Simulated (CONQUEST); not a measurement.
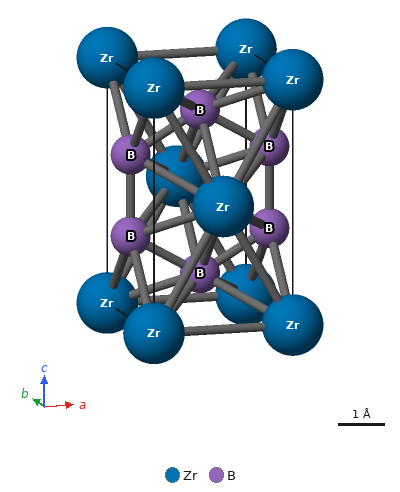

*The structure (ball-and-stick view of the cell of the calculation, seen slightly off an axis).*

Near neighbours in the crystal (not all of them lie inside the picture): Zr has 12 B at 2.54 Å and 6 Zr at 3.17 to 3.18 Å; B has 3 B at 1.83 Å and 6 Zr at 2.54 Å.

## Run report: ZrB2, single-point calculation

- system: ZrB2 (Cmmm, 6 atoms in the cell)
- method: Kohn-Sham DFT of a periodic cell, PBE with D2, PseudoDojo NC PBE, no spin polarisation (CONQUEST 1.3)

The structure derives from an entry of the Crystallography Open Database.

### What the program printed
```
Simulation cell dimensions:     3.1794 A  x     3.5222 A  x     5.4911 A

      Atomic coordinates (A )
         Atom         X         Y         Z  Species
            1    0.0000    0.0000    0.0000        1
            2    3.0041    0.0000    5.1884        1
            3    0.0000    3.3280    3.4589        2
            4    3.0041    3.3280    8.6473        2
            5    0.0000    3.3280    6.9178        2
            6    3.0041    3.3280    1.7295        2

         Monkhorst-Pack mesh:   7 x   6 x   4 gamma-centred
        This calculation includes non-local pseudopotentials,
         with a maximum core radius of      8.21534024

    Job title: ZrB2
    Job to be run: static calculation

    Ground state search:
      Support functions represented with PAO basis
      1:1 PAO to SF mapping
      Non-spin-polarised electrons
      Solving for the K matrix using diagonalisation
      Using Fermi-Dirac smearing

    Integration grid size:     32 x   36 x   60

    Integration grid spacing:  0.099 A  x 0.098 A  x 0.092 A

    Number of species:  2
    --------------------------------------------------------
    |   #  mass (au)  Charge (e)  SF Rad (A )  NSF  Label  |
    --------------------------------------------------------
    |   1     91.220      12.000        4.471   19  Zr     |
    |   2     10.810       3.000        3.776   13  B      |
    --------------------------------------------------------
          SCF tolerance:                 0.00000100
          SCF iterations:               100

    The functional used will be GGA PBE96

    set_atom_dens: In set_atomic_density, electrons :      36.000000000000
    PulayMixSC: Starting Pulay mixing, A_up =  0.500 A_dn =  0.500
    PulayMixSC: Spin non-polarised calculation.
          Harris-Foulkes Energy            :      -113.354739145659138 Ha
          Free Energy (E-TS)               :      -113.355085701990333 Ha
    PulayMixSC: Pulay iteration     1 residual:              0.43915E-02
          Harris-Foulkes Energy            :      -113.286619234431683 Ha
          Free Energy (E-TS)               :      -113.286853233302324 Ha
    PulayMixSC: Pulay iteration     2 residual:              0.18191E-02
          Harris-Foulkes Energy            :      -113.274624946123524 Ha
          Free Energy (E-TS)               :      -113.274914383415577 Ha
    PulayMixSC: Pulay iteration     3 residual:              0.47373E-03
          Harris-Foulkes Energy            :      -113.274468157602684 Ha
          Free Energy (E-TS)               :      -113.274752337450266 Ha
    PulayMixSC: Pulay iteration     4 residual:              0.13079E-03
          Harris-Foulkes Energy            :      -113.274409981882300 Ha
          Free Energy (E-TS)               :      -113.274698600282704 Ha
    PulayMixSC: Pulay iteration     5 residual:              0.25392E-04
          Harris-Foulkes Energy            :      -113.274407954514160 Ha
          Free Energy (E-TS)               :      -113.274695485105710 Ha
    PulayMixSC: Pulay iteration     6 residual:              0.21107E-05
          Harris-Foulkes Energy            :      -113.274407991927177 Ha
          Free Energy (E-TS)               :      -113.274695483537300 Ha
    PulayMixSC: Pulay iteration     7 residual:              0.49021E-06
    PulayMixSC: Reached SCF tolerance of  0.49021E-06 after      7 iterations
      | Number of electrons      =        36.000012
      | GS Energy as E-(1/2)TS   =      -113.274551737732239 Ha
      | Free Energy as E-TS      =      -113.274695483537300 Ha
      |* Harris-Foulkes energy   =      -113.274407991927177 Ha
      |* DFT total energy        =      -113.274407990011099 Ha

    force: Forces on atoms (Ha/A )
    force:  Atom   X              Y              Z
    force:     1  -0.0000000000  -0.0000000000   0.0000000000
    force:     2   0.0000000000   0.0000000000  -0.0000000000
    force:     3   0.0000000000  -0.0000000000   0.0010567452
    force:     4   0.0000000000  -0.0000000000   0.0010567452
    force:     5  -0.0000000000  -0.0000000000  -0.0010567452
    force:     6  -0.0000000000  -0.0000000000  -0.0010567452

    force: Maximum force :        0.00105675(Ha/A ) on atom         6 in z direction
    force: Force Residual:        0.00086283 Ha/A
    force: Total stress:          2.50190451     0.00000000     0.00000000 GPa
                             0.00000000     3.60815097     0.00000000
                             0.00000000     0.00000000     0.91995028
    force: Average pressure:     -2.34333525 GPa

    get_E_and_F: Change in energy during last step of electronic optimisation: -0.37413E-07

    BIBLIOGRAPHY: Please consider citing the following references in the conquest.bib file

    CONQUEST:         Bowler2002pt, Miyazaki2004, Nakata2020
    Basis:            Bowler2019
    DM:               Bowler:2006xr
    Pseudopotentials: Hamann2013, Bowler2019
    XC functional:    Perdew1996
```

### File coords.dat
```
    3.1794070000     0.0000000000     0.0000000000
    0.0000000000     3.5221970000     0.0000000000
    0.0000000000     0.0000000000     5.4911460000
6
  0.0000000000   0.0000000000   0.0000000000 1 T T T
  1.5897035000   0.0000000000   2.7455730000 1 T T T
  0.0000000000   1.7610985000   1.8303819982 2 T T T
  1.5897035000   1.7610985000   4.5759549982 2 T T T
  0.0000000000   1.7610985000   3.6607640018 2 T T T
  1.5897035000   1.7610985000   0.9151910018 2 T T T
```

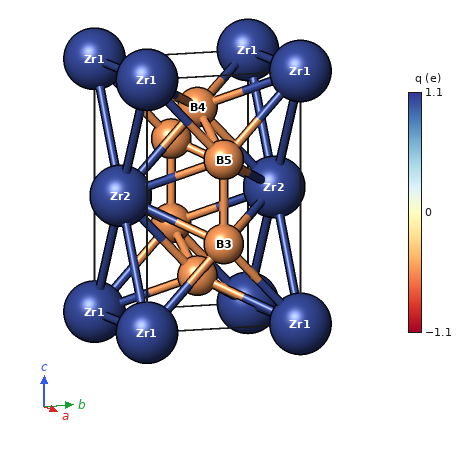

*Mulliken charges, as the colour of each atom (ball-and-stick view of the cell of the calculation, seen slightly off an axis; atoms are numbered from 1 in the order of the input).*

By element: Zr +1.02 and B −0.51 e.

The run was set up as follows.

### Input file
```
IO.Title ZrB2
IO.Coordinates coords.dat
IO.FractionalAtomicCoords F
IO.Iprint 1
IO.Iprint_init 1
General.NumberOfSpecies 2
General.PseudopotentialType hamann
General.DistanceUnits A
General.DFT_D2 T
AtomMove.TypeOfRun static
AtomMove.FullStress T
Grid.GridCutoff 120
DM.SolutionMethod diagon
Diag.MPMesh T
Diag.GammaCentred T
Diag.MPMeshX 7
Diag.MPMeshY 6
Diag.MPMeshZ 4
Diag.kT 0.00183747
minE.SCTolerance 1e-6
SC.MaxIters 100
IO.AtomChargeOutput T
%block ChemicalSpeciesLabel
1 91.220 Zr
2 10.810 B
%endblock
```

Command:
```bash
Conquest
```

### Results in brief

```json
{"quantity": "outcome", "value": "converged"}
{"quantity": "space group (tolerance 0.01 Å)", "value": "Cmmm (65)"}
{"quantity": "electrons treated", "value": "36"}
{"quantity": "free energy", "value": "−3082.3615 eV"}
{"quantity": "Fermi energy", "value": "−7.999 eV"}
{"quantity": "gap on the k-point mesh", "value": "none (metallic)"}
{"quantity": "pressure", "value": "−2.34 GPa"}
{"quantity": "largest force (length of the vector)", "value": "0.029 eV/Å"}
{"quantity": "hardware", "value": "1 thread of Intel Xeon @ 2.90GHz (Ice Lake), 16 GiB of memory available, shared host"}
{"quantity": "wall time", "value": "2.3 min"}
{"quantity": "peak memory", "value": "1.2 GiB"}
```

### Notes

Settings chosen away from the usual ones: IO.Iprint set to 1. Points of doubt noted for this run: output prints bohr positions as angstrom.
